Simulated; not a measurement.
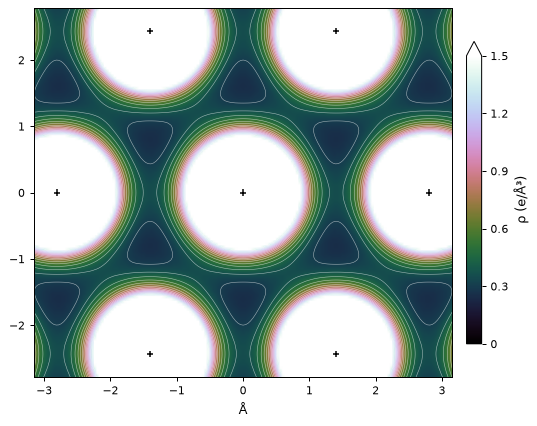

The valence pseudo-density on a plane through atoms (crosses mark nuclei in the plane).

Computed with DFT PBE, scalar-relativistic, plane waves, PAW.

Candidates:
A. Pt, a = 3.97 Å, b = 3.97 Å, c = 3.97 Å, α = 90.00°, β = 90.00°, γ = 90.00°. Space group Fm-3m.
B. Bi2TeI (slab), a = 4.43 Å, b = 4.43 Å, c = 50.48 Å, α = 90.00°, β = 90.00°, γ = 120.00°. 
C. ZnF2, a = 4.80 Å, b = 4.80 Å, c = 3.18 Å, α = 90.00°, β = 90.00°, γ = 90.00°. Space group P4₂/mnm; a generated structure, not necessarily the stable one.

### Which system is this?

Candidate A: Pt on the (111) plane of the conventional cell, which holds Pt. Pt–Pt (2.81 Å): the density is about 0.36 e/Å³ at the midpoint.

Timing: 3 timed runs behind this took 4.9 s to 3.7 min of wall time each, on 2 threads of Arm Neoverse V2 or Intel Xeon Platinum 8375C (Ice Lake). The hosts were shared with other jobs. The program was a development build.
